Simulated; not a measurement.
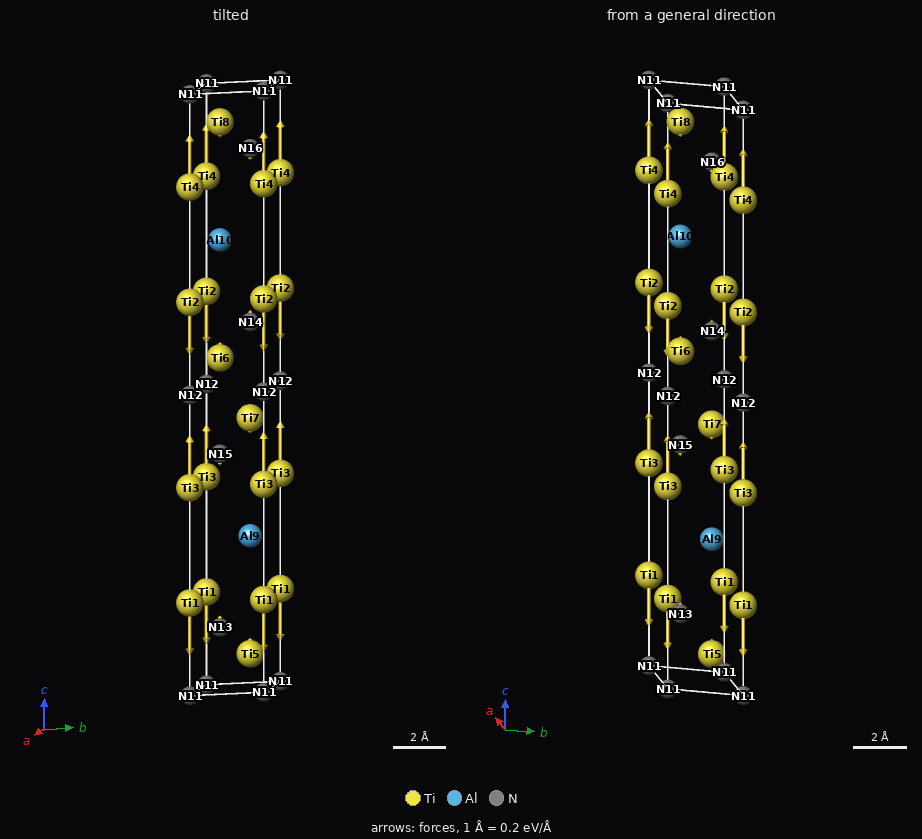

The figure gives a spheres-only picture of the atoms, viewed slightly off an axis and from a general direction. The parallelepiped is the simulation cell. The arrows are the computed forces on the atoms.

System: Ti$_{4}$AlN$_{3}$. Computational set-up: unnamed code, DFT PBEsol, scalar-relativistic, plane waves, PAW, a kinetic-energy cutoff of 420 eV, the zone sampled with 12×12×2 points, Gaussian smearing of 0.1 eV, no spin polarisation.

Question: Is the structure at rest?

Answer: No. The atoms still feel forces of up to about 0.32 eV/Å, far above a usual threshold of 0.01 to 0.03 eV/Å.

Question: Which atom is pushed hardest?

Answer: Ti1, Ti2, Ti3 and Ti4, about 0.32 eV/Å.

Starting structure: a structure as deposited in the Crystallography Open Database. Earlier steps of the study may have refined or changed the cell and positions. The program was used for an electronic-structure calculation on it.

The PBEsol single point behind this (16 atoms in its input) needed 44 s (wall time) on 4 threads of Intel Xeon at 2.7 GHz, with a peak memory of 1.5 GiB. The host was shared with other jobs. The program was a development build.
